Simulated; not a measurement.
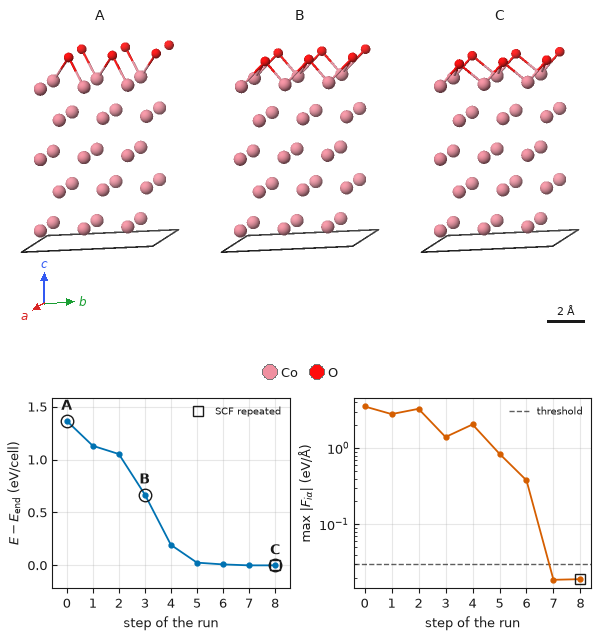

Frames of a constrained relaxation of a slab of composition Co$_{5}$O (cut from the P6_3/mmc phase), marked on the history of the run. Style: ball-and-stick. Shown: the 2 × 3 repeat of the cell, outlined in the plane, without the vacuum, slightly off an axis.

Case: O put at a bridge Co-Co site. The slab is the (0 0 1) face of Co with O on it. 2 atoms are held fixed.

Method: DFT PBEsol, scalar-relativistic, plane waves, PAW.

The input:
```yaml
crystal:
  lattice:
    - [2.4564222732, 0.0, 0.0]
    - [-1.2282111366, 2.127324091, 0.0]
    - [0.0, 0.0, 26.9388271088]
  atoms:
    - { symbol: Co, position: [0.6666666667, 0.3333333333, 0.3155296986], spin: 1.94 }
    - { symbol: Co, position: [0.3333333333, 0.6666666667, 0.3892042788], spin: 1.87 }
    - { symbol: Co, position: [0.6666666667, 0.3333333333, 0.4631034765], spin: 1.83 }
    - { symbol: Co, position: [0.3333333333, 0.6666666667, 0.5374082406], spin: 1.86 }
    - { symbol: Co, position: [0.6666666667, 0.3333333333, 0.6089479136], spin: 1.92 }
    - { symbol: O, position: [0.1666666667, -0.1666666667, 0.6638872023], spin: 2.0 }
basis:
  ecutwfc: 420
kpoints:
  mp_grid: { grid: [12, 12, 1] }
hamiltonian:
  xc: pbesol
scf:
  occupations: { method: gaussian, width: 0.1 }
output:
  forces: true
  eigenvalues: true
  populations: true
magnetization:
  spin_polarized: true
relax:
  adjacent_minimum: "off"
  f_tol: 0.03
  max_steps: 70
  constraints: [{ sites: [0, 1] }]
efield:
  axis: 3
  dipole_correction: true
  ramp_width: 0.04
```

Run as
```bash
dft run input.yaml --threads 2 --pin off --max-ram 5120MiB --backend cpu --events-out ev --progress --plain --runs-dir out
```

Question: What happens along the run?

Answer: Over 7 accepted moves (8 points after the start) the energy falls by 1.367 eV per cell of the calculation. Largest force component left free by the constraints: 3.5 eV/Å at the start, 0.019 eV/Å at the end. 1 step only repeated the SCF at the same geometry. The atom that moves furthest is O6 (0.75 Å at 69° to the normal (−c side)). Largest moves by element: O 0.75 Å, Co 0.16 Å. The cell doesn't change. Some distances before and after: Co5–O6 2.592 → 1.763 Å, Co5–O6 (another image) 1.923 → 1.762 Å, Co4–Co5 2.393 → 2.542 Å, Co3–Co4 2.453 → 2.421 Å. New near contacts form, among them: Co5–O6 (2.59 → 1.76 Å). Bond angles that change, for instance: O6–Co5–O6 79.4° → 88.4°, Co5–O6–Co5 79.4° → 88.4°. Cost: 15 min on 2 threads of Intel(R) Xeon(R) Processor @ 2.50GHz (Skylake/Cascade Lake) (shared host), peak memory 0.87 GiB. From step 0 to 3: O6 moves most (0.32 Å), energy −0.697 eV per cell of the calculation. From step 3 to 8: O6 moves most (0.45 Å), energy −0.670 eV per cell of the calculation.

Limits of the set-up: the periodic images lie only 2.5 Å apart, so the values are limited by the cell's size.
